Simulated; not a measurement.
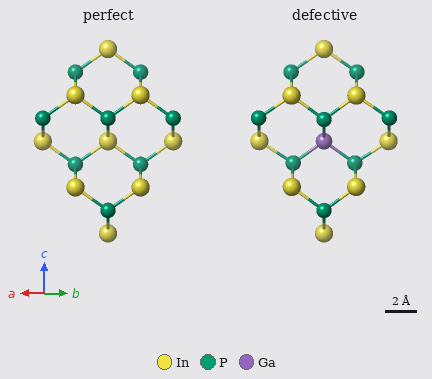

Left: perfect InP. Right: the same region with one point defect, after relaxing the atoms in a supercell of 32 sites. Style: ball-and-stick. Shown: the atoms within 6.0 Å of one point, in a slice 5.0 Å thick across the line of sight, along [110].

Level of theory: DFT PBE, scalar-relativistic, plane waves, PAW. Settings: plane-wave cutoff 420 eV; k-point mesh 2 × 2 × 2; occupations gaussian; smearing width 0.02 eV; mesh shifted by (0.5, 0.5, 0.5); no spin polarisation. The cell is small and the k-mesh coarse, so the numbers are rough. The axes drawn are those of the host's conventional cell.

Which defect is it?

Answer. An indium atom is replaced by gallium.

The charge state of the cell is 0.

What does the relaxation do around it?

Answer. In the host the In atom has 4 P at 2.58 Å; the Ga atom ends with 4 P at 2.44 Å. Of the host's atoms, a phosphorus atom moves furthest from its site, by 0.14 Å. Relaxing the atoms from the host's sites lowers the energy by 0.29 eV. At a tolerance of 0.02 Å the relaxed supercell has space group I-43m.

Wall time of the runs with 32 atoms in the input, where recorded: PBE single point, 11 s on 4 threads of Arm Neoverse V2; PBE relaxation, 68 s on 4 threads of Arm Neoverse V1. This isn't a like-for-like benchmark. The machines were shared, so the times are rough. The program was a development build.
